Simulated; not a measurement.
# NbP: single-point calculation

- system: NbP (8 atoms in the cell)
- method: DFT, PBE, plane waves, PAW, no spin polarisation

The structure derives from a Materials Project entry. Some settings of this run were made unusual or wrong on purpose.

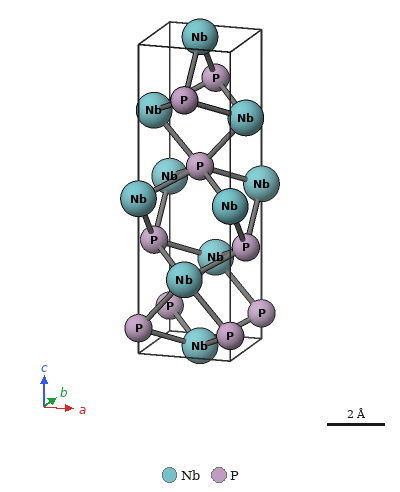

**Figure 1.** The structure (ball-and-stick view of the cell of the calculation, seen slightly off an axis). Near neighbours in the crystal (not all of them lie inside the picture): Nb has 6 P at 2.55 to 2.58 Å; P has 6 Nb at 2.55 to 2.58 Å.

The input
```yaml
crystal:
  lattice:
    - [3.4139877823, 0.0, 0.0]
    - [0.0, 3.4139877823, 0.0]
    - [0.0, 0.0, 11.2298133228]
  atoms:
    - { symbol: Nb, position: [0.5, 0.5, 0.0007964994] }
    - { symbol: Nb, position: [0.0, 0.5, 0.7507964994] }
    - { symbol: Nb, position: [0.0, 0.0, 0.5007964994] }
    - { symbol: Nb, position: [0.5, 0.0, 0.2507964994] }
    - { symbol: P, position: [0.0, 0.0, 0.0818320756] }
    - { symbol: P, position: [0.5, 0.0, 0.8318320756] }
    - { symbol: P, position: [0.5, 0.5, 0.5818320756] }
    - { symbol: P, position: [0.0, 0.5, 0.3318320756] }
basis:
  ecutwfc: 420
kpoints:
  mp_grid: { grid: [10, 10, 4] }
hamiltonian:
  xc: pbe
scf:
  occupations: { method: gaussian, width: 0.1 }
  convergence: { dr2_threshold: 1.0e-20 }
  max_iter: 60
output:
  forces: true
  eigenvalues: true
  stress: true
```

Machine: 1 thread of AMD EPYC (Zen 3), 24 GiB of memory available, shared host.

Launched with:
```bash
dft run input.yaml --threads 1 --pin off --max-ram 2560MiB --backend cpu --events-out ev --progress --plain --runs-dir out
```

Log
```
Engine: dft, x86_64-unknown-linux-gnu
Pseudopotentials: kind: paw
Pseudopotential: Nb, paw, valence charge 13, recommended cutoff 420 eV (normal), Nb.paw
Pseudopotential: P, paw, valence charge 5, recommended cutoff 420 eV (normal), P.paw
Functional definition: PBE
  parameter kappa = 0.804
  parameter beta = 0.06672455060314922
  exchange = pbe_x(kappa = kappa, mu = beta*pi^2/3)
  correlation = pbe_c(beta = beta)
Crystal: 8 atoms, lattice volume = 130.887 Å³
Basis set: ecut = 420 eV, 2569 PW (Γ), exchange–correlation on 48×48×160 points (8 copies of the dense FFT grid, shifted against one another)
Bands: 44, of which v1, the nominal top of the filled ones, is band 36 counted from 1 (35 counted from 0)
Symmetry: 16 space group operations
Space group: I41md (ITA 109), of the structure as read, at distance tolerance 5.1e-5 Å
k-points: 63 of 400 (time reversal used)
Non-local potential: Nb, projectors of the file, l = 0: 3, l = 1: 2, l = 2: 2, l = 3: 1
Non-local potential: P, projectors of the file, l = 0: 2, l = 1: 2, l = 2: 2
PAW form: soft (Blöchl's): semilocal exchange-correlation on the pseudo side does not see the compensation charge
PAW one-centre angular grid: Nb, 590 points (default); XC on 64 Gauss nodes
PAW one-centre angular grid: P, 110 points (default); XC on 64 Gauss nodes
Initial density: superposition of atomic densities (neutral atoms: chi_scale 0, normalization atom), corrected by the library's trained network
Initial wavefunctions: pseudopotential atomic-orbital guess
Functional: x = pbe(κ = 0.804, μ = 0.2195149727645171), c = pbe(β = 0.06672455060314922)
SCF iter   1: F=—  HF=-21240.015264 eV  |F-HF|=—  |Δ(HF+E_count)|=         —  Δρ=7.32e-3  dr2=4.32e-2  ethr=1.77e-3  ⟨swp⟩=6.3  Hψ=11480  notcnv=0
preconditioner: auto → Kerker (q_TF=auto, 2.470 Å⁻¹)  [metal: Δε(μ)=0.048 eV  Ē_g=6.401 eV  σ=0.100 eV  W_gap=0.26  n_scr=28 (ndim 8)  ℏωp=20.5 eV  f_vac=0.000  D(μ)=1.71/eV (n_scr^D=4)]
SCF iter   2: F=—  HF=-21240.015095 eV  |F-HF|=—  |Δ(HF+E_count)|=   1.68e-4  Δρ=4.10e-3  dr2=1.26e-2  ethr=6.00e-5  ⟨swp⟩=1.2  Hψ=3295  notcnv=0
SCF iter   3: F=—  HF=-21240.016835 eV  |F-HF|=—  |Δ(HF+E_count)|=   1.74e-3  Δρ=6.24e-4  dr2=4.57e-4  ethr=1.75e-5  ⟨swp⟩=2.2  Hψ=3697  notcnv=0
SCF iter   4: F=—  HF=-21240.016822 eV  |F-HF|=—  |Δ(HF+E_count)|=   1.28e-5  Δρ=1.13e-4  dr2=1.26e-5  ethr=6.34e-7  ⟨swp⟩=2.2  Hψ=3821  notcnv=0
SCF iter   5: F=—  HF=-21240.016810 eV  |F-HF|=—  |Δ(HF+E_count)|=   1.21e-5  Δρ=2.97e-5  dr2=1.39e-6  ethr=1.75e-8  ⟨swp⟩=2.5  Hψ=4392  notcnv=0
SCF iter   6: F=—  HF=-21240.016809 eV  |F-HF|=—  |Δ(HF+E_count)|=   1.19e-6  Δρ=6.42e-6  dr2=5.33e-8  ethr=1.94e-9  ⟨swp⟩=2.2  Hψ=3723  notcnv=0
SCF iter   7: F=—  HF=-21240.016809 eV  |F-HF|=—  |Δ(HF+E_count)|=   1.80e-8  Δρ=1.27e-6  dr2=1.96e-9  ethr=7.40e-11  ⟨swp⟩=2.0  Hψ=3708  notcnv=0
SCF iter   8: F=—  HF=-21240.016809 eV  |F-HF|=—  |Δ(HF+E_count)|=   1.16e-9  Δρ=2.66e-7  dr2=9.20e-11  ethr=2.72e-12  ⟨swp⟩=2.0  Hψ=3870  notcnv=0
SCF iter   9: F=—  HF=-21240.016809 eV  |F-HF|=—  |Δ(HF+E_count)|=  2.91e-11  Δρ=5.83e-8  dr2=5.84e-12  ethr=1.28e-13 (applied; sched 1.00e-12)  ⟨swp⟩=2.0  Hψ=3844  notcnv=0  defer=112
SCF iter  10: F=—  HF=-21240.016809 eV  |F-HF|=—  |Δ(HF+E_count)|=  3.64e-12  Δρ=1.23e-8  dr2=1.93e-13  ethr=8.12e-15 (applied; sched 1.00e-12)  ⟨swp⟩=2.0  Hψ=3685  notcnv=0  defer=147
SCF iter  11: F=—  HF=-21240.016809 eV  |F-HF|=—  |Δ(HF+E_count)|=    0.00e0  Δρ=2.36e-9  dr2=6.17e-15  ethr=2.68e-16 (applied; sched 1.00e-12)  ⟨swp⟩=2.0  Hψ=3896  notcnv=0  defer=147
SCF iter  12: F=—  HF=-21240.016809 eV  |F-HF|=—  |Δ(HF+E_count)|=    0.00e0  Δρ=3.96e-10  dr2=1.96e-16  ethr=8.57e-18 (applied; sched 1.00e-12)  ⟨swp⟩=2.0  Hψ=3962  notcnv=0  defer=147
SCF iter  13: F=—  HF=-21240.016809 eV  |F-HF|=—  |Δ(HF+E_count)|=  3.64e-12  Δρ=8.77e-11  dr2=7.84e-18  ethr=9.19e-19 (applied; sched 1.00e-12)  ⟨swp⟩=2.0  Hψ=4101  notcnv=0  defer=147
SCF iter  14: F=—  HF=-21240.016809 eV  |F-HF|=—  |Δ(HF+E_count)|=  1.09e-11  Δρ=1.50e-11  dr2=3.39e-19  ethr=9.19e-19 (applied; sched 1.00e-12)  ⟨swp⟩=1.0  Hψ=2625  notcnv=0  defer=147
SCF iter  15: F=-21240.016809 eV  HF=-21240.016809 eV  |F-HF|=3.64e-12  |Δ(HF+E_count)|=  3.64e-12  Δρ=3.09e-12  dr2=7.99e-21  ethr=1.00e-12  ⟨swp⟩=5.8  Hψ=7058  notcnv=0
SCF 1 converged in 15 iterations: F = -21240.016809 eV  dr2 = 7.99e-21
  greatest PAW one-centre occupation: 0.998 electrons in one spin orbital (limit 2), on the Nb atom at site 3 (counted from 0), in its partial waves of l = 0
```

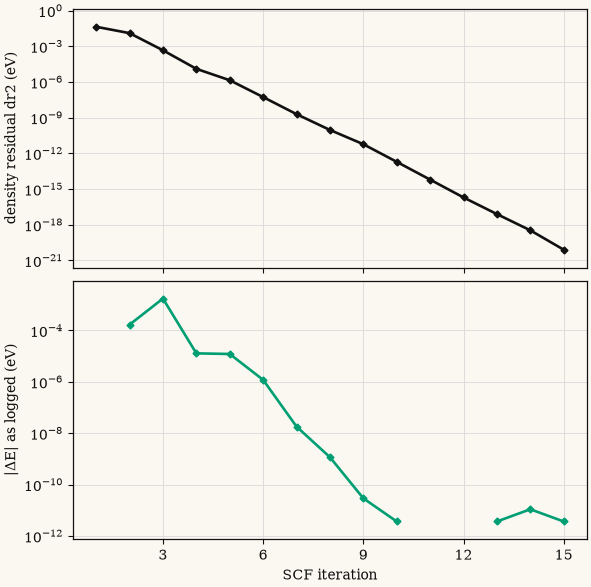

**Figure 2.** Convergence of the self-consistent field: density residual dr2 and size of the energy change against the SCF iteration. The residual falls at every step.

```
SCF converged after 15 iterations
Free energy (F): -21240.016809 eV
Harris-Foulkes:  -21240.016809 eV  (|F-HF|=3.64e-12)
Internal energy: -21240.008410 eV  (E = F + TS)
E sigma→0 (E₀):  -21240.012609 eV
Entropy (-TS):   -0.008399 eV (-1.050 meV/atom)
Fermi energy:    14.595660 eV
--- Per-component energies (eV) ---
  E_band       = -313.479173
  E_kinetic    = 1861.351892
  E_local      = -3490.028754  (includes V_loc(G=0)·N_el)
  E_nonlocal   = 608.983961
  E_hartree    = 1132.386220
  E_xc         = -952.579722
  E_vxc        = -1101.083811  (∫ρ·V_xc dr)
  E_paw        = -14569.355662  (= ΣΔE_a)
  E_vpaw       = -457.474945  (= ΣTr[D̂ρ^β])
  E_aug_tail   = 0.000045  (compensation charges beyond the density's cutoff)
  E_ewald      = -5830.766391
  E_smearing   = -0.008399  (= −TS)
  E_closure    = -0.000000  (closes the sum)
  Σ components = -21240.016809   (vs F -21240.016809, Δ=0.00e0)
--- Forces (eV/Å), atoms counted from 1 ---
  atom   1  Nb    -0.00000000     0.00000000    -0.00131345
  atom   2  Nb    -0.00000000     0.00000000    -0.00131345
  atom   3  Nb    -0.00000000    -0.00000000    -0.00131345
  atom   4  Nb    -0.00000000     0.00000000    -0.00131345
  atom   5  P     -0.00000000     0.00000000     0.00131344
  atom   6  P     -0.00000000     0.00000000     0.00131344
  atom   7  P     -0.00000000     0.00000000     0.00131344
  atom   8  P     -0.00000000     0.00000000     0.00131344
  max |Σ_I F_I| component: 1.67e-8 eV/Å
--- Stress (GPa, compression-positive) ---
       -6.929404       0.000000      -0.000000
        0.000000      -6.929404       0.000000
       -0.000000       0.000000      -0.010882
  P = ⅓ Tr σ = -4.6232 GPa (-46.232 kbar)
--- Band table (eV; the first three rows and the last of 63) ---
  k-point 0: bands = ["-40.3767", "-40.3560", "-40.3560", "-40.3351", "-16.6242", "-16.4814", "-16.4814", "-16.4716", "-16.4716", "-16.4268", "-16.4268", "-16.3186", "-16.3186", "-16.3084", "-16.3084", "-16.2226", "1.9371", "2.9504", "2.9504", "4.4469", "8.5349", "10.8096", "10.8096", "11.7145", "11.8283", "11.8283", "12.0019", "12.0019", "12.2456", "12.2456", "12.5891", "13.1513", "13.1705", "13.1705", "13.8506", "13.8506", "15.1969", "15.5995", "15.5995", "16.0649", "16.9150", "16.9150", "17.3010", "17.4794"]
  k-point 1: bands = ["-40.3751", "-40.3639", "-40.3480", "-40.3367", "-16.6094", "-16.5031", "-16.4800", "-16.4800", "-16.4731", "-16.4731", "-16.3495", "-16.3170", "-16.3170", "-16.3098", "-16.3098", "-16.2384", "2.0064", "2.5325", "3.4271", "4.2914", "8.7495", "10.0521", "11.3109", "11.6583", "11.8729", "11.8729", "12.0535", "12.1573", "12.1573", "12.2876", "12.4878", "13.0751", "13.2925", "13.2925", "13.7618", "13.7618", "15.2258", "15.4392", "15.7689", "16.0267", "16.9983", "16.9983", "17.3947", "17.3947"]
  k-point 2: bands = ["-40.3706", "-40.3706", "-40.3412", "-40.3412", "-16.5671", "-16.5671", "-16.4767", "-16.4767", "-16.4767", "-16.4767", "-16.3134", "-16.3134", "-16.3134", "-16.3134", "-16.2832", "-16.2832", "2.2098", "2.2098", "3.9058", "3.9058", "9.3079", "9.3079", "11.5247", "11.5247", "11.9965", "11.9965", "11.9965", "11.9965", "12.2614", "12.2614", "12.7747", "12.7747", "13.5407", "13.5407", "13.5407", "13.5407", "15.3095", "15.3095", "15.9207", "15.9207", "17.1961", "17.1961", "17.1961", "17.1961"]
  k-point 62: bands = ["-40.3298", "-40.3298", "-40.3298", "-40.3298", "-16.6789", "-16.6789", "-16.6789", "-16.6789", "-16.5065", "-16.5065", "-16.5065", "-16.5065", "-16.3348", "-16.3348", "-16.3348", "-16.3348", "4.3498", "4.3498", "4.3498", "4.3498", "9.6447", "9.6447", "9.6447", "9.6447", "10.0776", "10.0776", "10.0776", "10.0776", "11.8857", "11.8857", "11.8857", "11.8857", "14.0853", "14.0853", "14.0853", "14.0853", "17.2954", "17.2954", "17.2954", "17.2954", "17.5381", "17.5381", "17.5381", "17.5381"]
```

Outcome

```json
{"quantity": "outcome", "value": "converged"}
{"quantity": "space group (tolerance 0.01 Å)", "value": "I4₁md (109)"}
{"quantity": "electrons treated", "value": "72"}
{"quantity": "free energy", "value": "−21240.0168 eV"}
{"quantity": "Fermi energy", "value": "14.596 eV"}
{"quantity": "gap on the k-point mesh", "value": "none (metallic)"}
{"quantity": "pressure", "value": "−4.62 GPa"}
{"quantity": "largest force (length of the vector)", "value": "0.001 eV/Å"}
{"quantity": "wall time", "value": "35 s"}
{"quantity": "peak memory", "value": "0.55 GiB"}
```

Notes

A setting was made wrong on purpose: an extremely tight threshold (`scf.convergence.dr2_threshold`). The threshold was met all the same, at the cost of more iterations.
